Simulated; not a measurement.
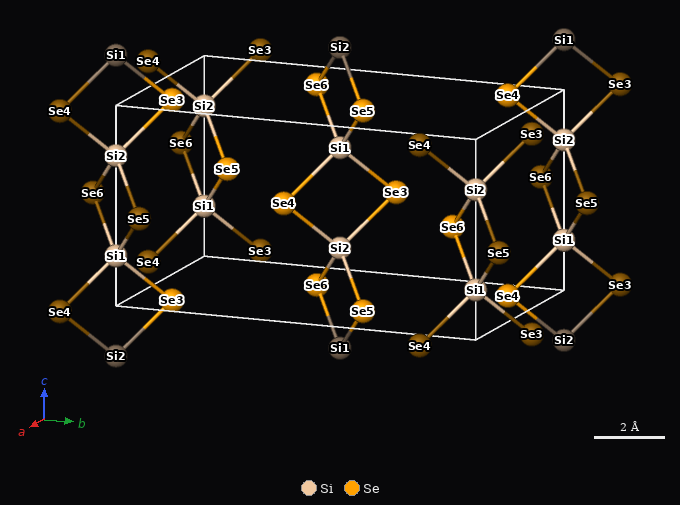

Fig. 1: The structure (ball-and-stick view of the cell 2 times as large as that of the calculation, set on its symmetry axes, seen slightly off an axis; neighbours outside the cell are drawn fainter; atoms are numbered from 1 in the order of the input). An atom can appear more than once, as a periodic image.

**SiSe₂: single-point calculation**

- system: SiSe₂ (Ibam, 6 atoms in the cell)
- method: DFT, PBE, plane waves, PAW, no spin polarisation

The structure derives from an entry of the Crystallography Open Database. Figures and captions count atoms from 1; the log counts them from 0 in places.

### The input
```yaml
crystal:
  lattice:
    - [-3.3504059656, 5.5963407408, 2.9664658936]
    - [3.3504059656, -5.5963407408, 2.9664658936]
    - [3.3504059656, 5.5963407408, -2.9664658936]
  atoms:
    - { symbol: Si, position: [0.25, 0.25, 0.0] }
    - { symbol: Si, position: [0.75, 0.75, 0.0] }
    - { symbol: Se, position: [0.1101346453, 0.8124913907, 0.922626036] }
    - { symbol: Se, position: [0.8898653547, 0.1875086093, 0.077373964] }
    - { symbol: Se, position: [0.6101346453, 0.6875086093, 0.2976432546] }
    - { symbol: Se, position: [0.3898653547, 0.3124913907, 0.7023567454] }
basis:
  ecutwfc: "350 eV"
  ecutrho_ratio: 4
kpoints:
  mp_grid: { grid: [6, 6, 6] }
hamiltonian:
  xc: pbe
scf:
  occupations: { method: gaussian, width: 0.05 }
output:
  forces: true
  stress: true
  write_density: true
  write_potential: true
  elf: true
  volumetric_format: npy
```

Hardware: 4 threads of Arm Neoverse V2, 24 GiB of memory available, shared host.

Run as:
```bash
dft run input.yaml --threads 4 --pin off --max-ram 7168MiB --backend cpu --events-out ev --progress --plain --runs-dir out
```

### Output
```
Warning: basis.ecutwfc = 350 eV is below the records' recommended 420 eV, and the density's cutoff is lower with it unless basis.ecutrho_ratio is high enough to keep the records' density cutoff: compare with a run at a higher cutoff
Warning: basis.ecutrho_ratio = 4 (ecutrho = 1400 eV) is below the records' recommended 1680 eV
Engine: dft, aarch64-unknown-linux-gnu
Pseudopotentials: kind: paw
Pseudopotential: Si, paw, valence charge 4, recommended cutoff 420 eV (normal), Si.paw
Pseudopotential: Se, paw, valence charge 16, recommended cutoff 420 eV (normal), Se.paw
Functional definition: PBE
  parameter kappa = 0.804
  parameter beta = 0.06672455060314922
  exchange = pbe_x(kappa = kappa, mu = beta*pi^2/3)
  correlation = pbe_c(beta = beta)
Crystal: 6 atoms, lattice volume = 222.485 Å³
Basis set: ecut = 350 eV, 3259 PW (Γ), exchange–correlation on 90×90×90 points (8 copies of the dense FFT grid, shifted against one another)
Bands: 44, of which v1, the nominal top of the filled ones, is band 36 counted from 1 (35 counted from 0)
Symmetry: 8 space group operations
Space group: Ibam (ITA 72), of the structure as read, at distance tolerance 6.1e-5 Å
k-points: 46 of 216
Non-local potential: Si, projectors of the file, l = 0: 2, l = 1: 2, l = 2: 2
Non-local potential: Se, projectors of the file, l = 0: 2, l = 1: 2, l = 2: 3, l = 3: 1
PAW form: soft (Blöchl's): semilocal exchange-correlation on the pseudo side does not see the compensation charge
PAW one-centre angular grid: Si, 110 points (default); XC on 64 Gauss nodes
PAW one-centre angular grid: Se, 590 points (default); XC on 64 Gauss nodes
Initial density: superposition of atomic densities (neutral atoms: chi_scale 0, normalization atom), corrected by the library's trained network
Initial wavefunctions: pseudopotential atomic-orbital guess
Functional: x = pbe(κ = 0.804, μ = 0.2195149727645171), c = pbe(β = 0.06672455060314922)
SCF iter   1: F=—  HF=-23150.678033 eV  |F-HF|=—  |Δ(HF+E_count)|=         —  Δρ=1.19e-3  dr2=2.89e-3  ethr=1.77e-3  ⟨swp⟩=7.2  Hψ=8526  notcnv=0  defer=1
preconditioner: auto → Resta (q_TF=auto, 2.261 Å⁻¹)  ε∞=3.1  [insulator: Δε(μ)=2.267 eV  Ē_g=9.740 eV  σ=0.050 eV  W_gap=1.00  n_scr=48 (ndim 8)  ℏωp=14.1 eV  f_vac=0.331  D(μ)=0.00/eV (n_scr^D=0)  ε∞_Penn≈3.1]
SCF iter   2: F=—  HF=-23150.679037 eV  |F-HF|=—  |Δ(HF+E_count)|=   1.00e-3  Δρ=5.83e-4  dr2=4.33e-4  ethr=4.02e-6  ⟨swp⟩=2.2  Hψ=2962  notcnv=0  defer=13
SCF iter   3: F=—  HF=-23150.679617 eV  |F-HF|=—  |Δ(HF+E_count)|=   5.80e-4  Δρ=1.94e-4  dr2=7.23e-5  ethr=6.02e-7  ⟨swp⟩=2.0  Hψ=2586  notcnv=0  defer=13
SCF iter   4: F=—  HF=-23150.679745 eV  |F-HF|=—  |Δ(HF+E_count)|=   1.28e-4  Δρ=4.40e-5  dr2=5.67e-6  ethr=1.00e-7  ⟨swp⟩=2.0  Hψ=2591  notcnv=0  defer=13
SCF iter   5: F=—  HF=-23150.679754 eV  |F-HF|=—  |Δ(HF+E_count)|=   9.02e-6  Δρ=1.35e-5  dr2=6.45e-7  ethr=7.87e-9  ⟨swp⟩=3.0  Hψ=3503  notcnv=0  defer=13
SCF iter   6: F=-23150.679755 eV  HF=-23150.679755 eV  |F-HF|=1.28e-7  |Δ(HF+E_count)|=   1.10e-6  Δρ=5.18e-6  dr2=7.95e-8  ethr=1.39e-10  ⟨swp⟩=13.7  Hψ=15648  notcnv=0
SCF 1 converged in 6 iterations: F = -23150.679755 eV  dr2 = 7.95e-8
  Residual-converged pass: ⟨swp⟩=1.0  Hψ=2208  notcnv=0  max |occ|·‖R‖ = 7.0e-9 eV (tolerance 1.0e-8 eV)  dr2=7.95e-8  dr2_onsite=2.71e-8  max |Δocc| = 3.2e-233
  greatest PAW one-centre occupation: 1.000 electrons in one spin orbital (limit 2), on the Se atom at site 5 (counted from 0), in its partial waves of l = 2
SCF converged after 6 iterations
Free energy (F): -23150.679755 eV
Harris-Foulkes:  -23150.679755 eV  (|F-HF|=1.28e-7)
Internal energy: -23150.679755 eV  (E = F + TS)
E sigma→0 (E₀):  -23150.679755 eV
Fermi energy:    3.222379 eV
--- Per-component energies (eV) ---
  E_band       = -1891.972529
  E_kinetic    = 555.267512
  E_local      = -12952.384045  (includes V_loc(G=0)·N_el)
  E_nonlocal   = -2333.362298
  E_hartree    = 6226.231685
  E_xc         = -526.629185
  E_vxc        = -485.092170  (∫ρ·V_xc dr)
  E_paw        = -8670.239768  (= ΣΔE_a)
  E_vpaw       = 871.122567  (= ΣTr[D̂ρ^β])
  E_aug_tail   = 0.002770  (compensation charges beyond the density's cutoff)
  E_ewald      = -5449.566426
  E_smearing   = -0.000000  (= −TS)
  E_closure    = -0.000000  (closes the sum)
  Σ components = -23150.679755   (vs F -23150.679755, Δ=0.00e0)
--- Forces (eV/Å), atoms counted from 1 ---
  atom   1  Si     0.00000000     0.00000000     0.00000000
  atom   2  Si     0.00000000     0.00000000     0.00000000
  atom   3  Se     0.00340771     0.00320619     0.00000000
  atom   4  Se    -0.00340771    -0.00320619     0.00000000
  atom   5  Se    -0.00340771     0.00320619     0.00000000
  atom   6  Se     0.00340771    -0.00320619     0.00000000
  max |Σ_I F_I| component: 8.67e-19 eV/Å
--- Stress (GPa, compression-positive) ---
       -0.024167       0.000000       0.000000
        0.000000       0.010313       0.000000
        0.000000       0.000000       0.008989
  P = ⅓ Tr σ = -0.0016 GPa (-0.016 kbar)
--- Band table (eV; the first three rows and the last of 46) ---
  k-point 0: bands = ["-44.7793", "-44.7786", "-44.7786", "-44.7786", "-44.7738", "-44.7738", "-44.7730", "-44.7730", "-44.6494", "-44.6492", "-44.6492", "-44.6490", "-44.6122", "-44.6122", "-44.6120", "-44.6119", "-44.5872", "-44.5870", "-44.5866", "-44.5866", "-11.9725", "-10.3803", "-10.0425", "-9.9953", "-5.3850", "-4.0304", "-2.4652", "-1.3794", "-1.3659", "-0.4816", "-0.4201", "0.5597", "0.5908", "1.1688", "1.2663", "1.9181", "4.9948", "5.1605", "5.5920", "6.7095", "7.4041", "7.5423", "7.7046", "7.7877"]
  k-point 1: bands = ["-44.7793", "-44.7786", "-44.7786", "-44.7786", "-44.7738", "-44.7738", "-44.7730", "-44.7730", "-44.6494", "-44.6493", "-44.6492", "-44.6490", "-44.6122", "-44.6122", "-44.6121", "-44.6119", "-44.5872", "-44.5871", "-44.5866", "-44.5866", "-11.9644", "-10.3794", "-10.0523", "-10.0056", "-5.3875", "-3.9955", "-2.4555", "-1.3784", "-1.3423", "-0.4687", "-0.4073", "0.5636", "0.6114", "0.9885", "1.2126", "1.9640", "5.1235", "5.2430", "5.7335", "6.5396", "7.2520", "7.4635", "7.6497", "7.9156"]
  k-point 2: bands = ["-44.7793", "-44.7786", "-44.7786", "-44.7786", "-44.7738", "-44.7738", "-44.7730", "-44.7730", "-44.6494", "-44.6492", "-44.6492", "-44.6490", "-44.6123", "-44.6122", "-44.6121", "-44.6119", "-44.5872", "-44.5871", "-44.5866", "-44.5866", "-11.9479", "-10.3771", "-10.0789", "-10.0198", "-5.3926", "-3.9242", "-2.4315", "-1.3958", "-1.2716", "-0.4837", "-0.3284", "0.5046", "0.6154", "0.7318", "1.1377", "2.0484", "5.0410", "5.6890", "6.0800", "6.2545", "6.9599", "7.4098", "7.6484", "8.0486"]
  k-point 45: bands = ["-44.7794", "-44.7786", "-44.7786", "-44.7786", "-44.7738", "-44.7738", "-44.7730", "-44.7730", "-44.6494", "-44.6493", "-44.6492", "-44.6490", "-44.6123", "-44.6122", "-44.6120", "-44.6119", "-44.5872", "-44.5871", "-44.5866", "-44.5866", "-11.9260", "-10.3724", "-10.0921", "-10.0667", "-5.4203", "-3.8398", "-2.2627", "-1.2738", "-1.1919", "-0.3184", "-0.2367", "0.4052", "0.4251", "0.4871", "0.8943", "2.0337", "4.4010", "5.8131", "6.1613", "6.3680", "6.3683", "7.3402", "7.5451", "7.8412"]
```

### File v_z.tsv
```
# z_ang	v_es[eV]	v_tot[eV]
# format = dft-planar-average/11
# xc	pbe
# density_cutoff_ev	1400
# datasets	Si=:simpson_from_first_knot:soft	Se=:simpson_from_first_knot:soft
# lattice	-3.350405966	5.596340741	2.966465894
# lattice	3.350405966	-5.596340741	2.966465894
# lattice	3.350405966	5.596340741	-2.966465894
# sites	6
# site	14	0.000000000	0.000000000	1.483232947
# site	14	0.000000000	0.000000000	4.449698840
# site	34	5.444352005	1.232702005	-0.000000000
# site	34	-2.093946039	4.363638736	2.966465894
# site	34	1.256459926	1.232702005	2.966465894
# site	34	2.093946039	4.363638736	-0.000000000
0.000000	-4.152348e0	-1.387897e1
0.159233	-3.876220e0	-1.357041e1
0.318466	-3.068867e0	-1.264317e1
0.477699	-1.844176e0	-1.119683e1
0.636932	-4.432415e-1	-9.496831e0
0.796165	8.631085e-1	-7.885137e0
0.955398	1.856200e0	-6.620644e0
1.114631	2.451523e0	-5.726012e0
1.273864	2.866718e0	-4.985912e0
1.433097	3.341031e0	-4.202041e0
1.592330	3.894107e0	-3.341239e0
1.751563	4.403482e0	-2.541090e0
1.910796	4.762653e0	-1.880317e0
2.070029	5.003629e0	-1.319821e0
2.229262	5.183159e0	-8.582279e-1
2.388495	5.330379e0	-4.396144e-1
2.547728	5.469617e0	-3.616818e-2
2.706961	5.628465e0	3.688664e-1
2.866194	5.847811e0	8.191229e-1
3.025427	6.164641e0	1.306348e0
3.184660	6.543379e0	1.864014e0
3.343893	6.856392e0	2.358924e0
3.503126	7.004014e0	2.563950e0
3.662359	7.004014e0	2.563950e0
3.821592	6.856392e0	2.358924e0
3.980825	6.543379e0	1.864014e0
4.140058	6.164641e0	1.306348e0
4.299291	5.847811e0	8.191229e-1
4.458524	5.628465e0	3.688664e-1
4.617757	5.469617e0	-3.616818e-2
4.776990	5.330379e0	-4.396144e-1
4.936223	5.183159e0	-8.582279e-1
5.095456	5.003629e0	-1.319821e0
5.254689	4.762653e0	-1.880317e0
5.413922	4.403482e0	-2.541090e0
5.573155	3.894107e0	-3.341239e0
5.732388	3.341031e0	-4.202041e0
5.891621	2.866718e0	-4.985912e0
6.050854	2.451523e0	-5.726012e0
6.210087	1.856200e0	-6.620644e0
6.369320	8.631085e-1	-7.885137e0
6.528553	-4.432415e-1	-9.496831e0
6.687786	-1.844176e0	-1.119683e1
6.847019	-3.068867e0	-1.264317e1
7.006252	-3.876220e0	-1.357041e1
```

### Summary

| quantity | value |
| --- | --- |
| outcome | converged |
| space group (tolerance 0.01 Å) | Ibam (72) |
| electrons treated | 72 |
| free energy | −23150.6798 eV |
| Fermi energy | 3.222 eV |
| gap on the k-point mesh | 2.26 eV |
| pressure | 0.00 GPa |
| largest force (length of the vector) | 0.005 eV/Å |
| wall time | 5.4 s (CPU time 21 s) |
| peak memory | 0.66 GiB |

Settings noted for this run: basis.ecutwfc = "350 eV". These settings are looser than, or depart from, a standard set-up, so the numbers are not reference values for this system. The program warns: the cutoff is below the recommended one. The mesh needn't hold the band edges, so the true gap of this method can differ.
